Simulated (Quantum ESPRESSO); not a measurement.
## GaAs: 7 runs along one coordinate

System: GaAs (Imm2, 2 atoms in the cell).
Method: Kohn-Sham DFT of a periodic cell, PBE, SSSP 1.3 efficiency PBE, no spin polarisation (Quantum ESPRESSO 7.5).

The 7 runs differ only in the geometry, by an even scaling of the cell at fixed fractional positions. The structure derives from a Materials Project entry.

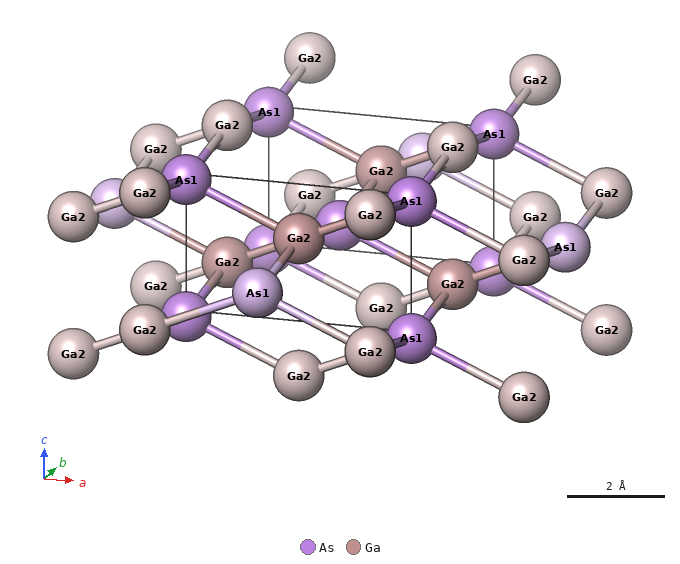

Figure 1. The structure of run 4 (ball-and-stick view of the cell 2 times as large as that of the calculation, set on its symmetry axes, seen at an oblique angle; neighbours outside the cell are drawn fainter; atoms are numbered from 1 in the order of the input).

**The input of run 4**
```
&CONTROL
  calculation = 'scf'
  prefix = 'pwscf'
  outdir = './tmp'
  pseudo_dir = './pseudo'
  tprnfor = .true.
  tstress = .true.
  disk_io = 'low'
/
&SYSTEM
  ibrav = 0
  celldm(1) = 8
  nat = 2
  ntyp = 2
  ecutwfc = 70
  ecutrho = 560
  nbnd = 15
  occupations = 'smearing'
  smearing = 'fd'
  degauss = 0.00367493
/
&ELECTRONS
  conv_thr = 4d-10
  electron_maxstep = 120
  mixing_beta = 0.5
/
ATOMIC_SPECIES
As    74.9216 As.pbe-n-rrkjus_psl.0.2.UPF
Ga    69.7230 Ga.pbe-dn-kjpaw_psl.1.0.0.UPF
CELL_PARAMETERS alat
 -0.5853544778911   0.6216499751353   0.3507409638508
  0.5853544778911  -0.6216499751353   0.3507409638508
  0.5853544778911   0.6216499751353  -0.3507409638508
ATOMIC_POSITIONS crystal
As     0.9524160000    0.9524160000    0.0000000000
Ga     0.6020630000    0.1020630000    0.5000000000
K_POINTS automatic
10 10 10 0 0 0
```

**File pp_density.in of run 4**
```
&INPUTPP
  prefix = 'pwscf'
  outdir = './tmp'
  filplot = 'density.dat'
  plot_num = 0
/
&PLOT
  nfile = 1
  filepp(1) = 'density.dat'
  iflag = 3
  output_format = 6
  fileout = 'density.cube'
/
```

**File pp_potential.in of run 4**
```
&INPUTPP
  prefix = 'pwscf'
  outdir = './tmp'
  filplot = 'potential.dat'
  plot_num = 11
/
&PLOT
  nfile = 1
  filepp(1) = 'potential.dat'
  iflag = 3
  output_format = 6
  fileout = 'potential.cube'
/
```

Command:
```bash
OMP_NUM_THREADS=1 mpirun -n 2 pw.x -nk 2 -in pw.in > pw.out
OMP_NUM_THREADS=1 mpirun -n 1 pp.x -in pp_density.in > pp_density.out
OMP_NUM_THREADS=1 mpirun -n 1 pp.x -in pp_potential.in > pp_potential.out
```

Lattice vectors (Å) and fractional positions of run 4:
```
  -2.478050    2.631704    1.484833
   2.478050   -2.631704    1.484833
   2.478050    2.631704   -1.484833
As  0.952416  0.952416 -0.000000
Ga  0.602063  0.102063  0.500000
```

Run 2 has the same physical settings and fractional positions; its lattice vectors (Å) are:
```
  -2.444559    2.596136    1.464765
   2.444559   -2.596136    1.464765
   2.444559    2.596136   -1.464765
```

**Results, with one run withheld**

| run | volume per atom (Å³) | free energy per atom, from the lowest run given (meV) | pressure (GPa) |
| --- | --- | --- | --- |
| 1 | 18.205 | 15.24 | 4.39 |
| 2 | 18.592 | ? | ? |
| 3 | 18.979 | 1.46 | 1.18 |
| 4 | 19.367 | 0.00 | −0.18 |
| 5 | 19.754 | 1.68 | −1.40 |
| 6 | 20.141 | 6.16 | −2.49 |
| 7 | 20.529 | 13.14 | −3.46 |

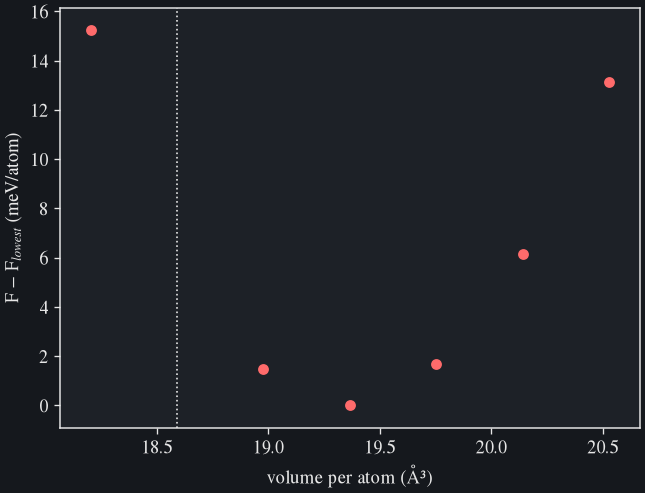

Figure 2. Free energy per atom of the runs given; the dotted line marks run 2.

What should run 2 give?

A cubic polynomial in V^(−2/3) (the Birch–Murnaghan form), fitted to the 6 runs given, misses them by at most 0.01 meV per atom. With x = V^(−2/3) − 0.13817 Å⁻², it reads F = 0.16266 − 545.07 x + 4.5625e+05 x² + 9.3758e+05 x³ (meV per atom). At run 2 it gives 6.40 meV per atom, and the run itself gives 6.41. The slope of the fit gives a pressure −dF/dV of 2.82 GPa there, and the run prints 2.70 GPa. The two needn't agree exactly: the fit is approximate, and the printed stress carries an error of its own. The fit has its minimum at 19.345 Å³ per atom, where V d²F/dV² gives 64.9 GPa. Cell shape and fractional positions are held, so this is the stiffness under even scaling; the relaxed bulk modulus wasn't computed.

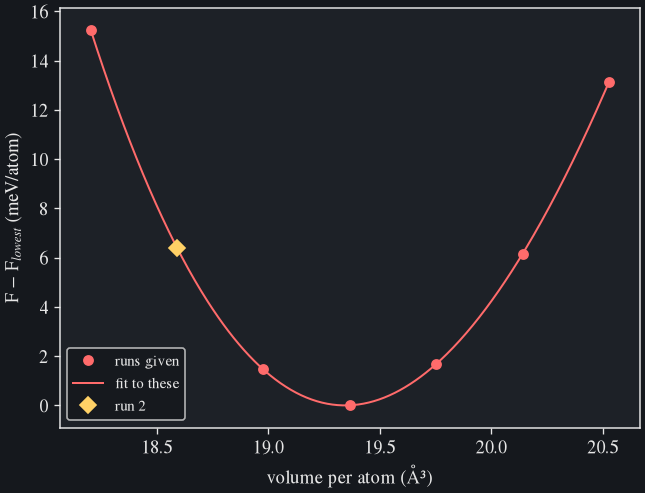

Figure 3. The fit and the withheld run.

**Some lines of the output (run 2)**
```
[...]
     total energy              =    -296.12384722 Ry
     total energy              =    -296.12392138 Ry
     total energy              =    -296.12397648 Ry
     total energy              =    -296.12397661 Ry
     total energy              =    -296.12397727 Ry
     total energy              =    -296.12397722 Ry
     total energy              =    -296.12397721 Ry
     total energy              =    -296.12397725 Ry
     total energy              =    -296.12397724 Ry
     the Fermi energy is     9.4520 ev
!    total energy              =    -296.12397725 Ry
     The total energy is F=E-TS. E is the sum of the following terms:
     Computing stress (Cartesian axis) and pressure
          total   stress  (Ry/bohr**3)                   (kbar)     P=       26.95
```

Run times: 7 timed runs behind this (PBE single point; inputs of 2 atoms) took 1.9 to 2.7 min of wall time each (median 2 min), on 2 MPI ranks of Arm Neoverse V1. The hosts were shared, so the times are rough.
